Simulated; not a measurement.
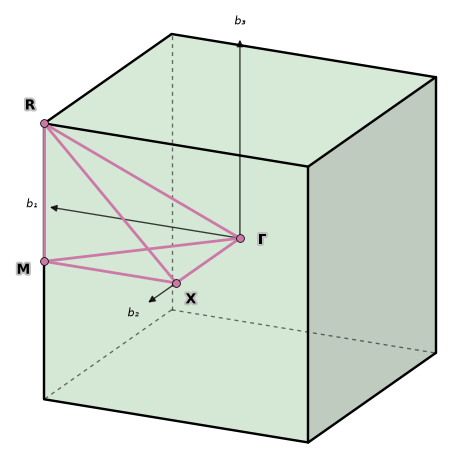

For TlI, the end point of a relaxation with the program, DFT PBEsol, scalar-relativistic, plane waves, PAW: the first Brillouin zone and its special points. All values are computed from the atomic coordinates in the standard setting (tolerance 0.002 Å).

Space group Pm-3m (No. 221); a = 4.135 Å, b = 4.135 Å, c = 4.135 Å, α = 90.00°, β = 90.00°, γ = 90.00°.

Labels and path follow the convention of Hinuma et al. (2017), as computed by seekpath; the arrows show the directions of the reciprocal primitive vectors b₁, b₂, b₃, in which coordinates are given; lengths include the factor 2π.

**List the special points with their coordinates and distances from Γ.**

```json
{"point": "Γ", "k₁": "0", "k₂": "0", "k₃": "0", "length of k (1/Å)": "0.000"}
{"point": "R", "k₁": "1/2", "k₂": "1/2", "k₃": "1/2", "length of k (1/Å)": "1.316"}
{"point": "M", "k₁": "1/2", "k₂": "1/2", "k₃": "0", "length of k (1/Å)": "1.075"}
{"point": "X", "k₁": "0", "k₂": "1/2", "k₃": "0", "length of k (1/Å)": "0.760"}
```

**What is the zone's volume?**

(2π)³ over the primitive cell's volume of 70.69 Å³: 3.51 Å⁻³.

Run time: the PBEsol cell relaxation behind this (2 atoms in its input) took 8.2 s of wall time on one thread of Arm Neoverse V1. The command was `dft run input.yaml --threads 1 --pin off --max-ram 2560MiB --backend cpu --events-out ev --progress --plain --runs-dir out`. The host was shared, so the time is rough. The program was a development build.
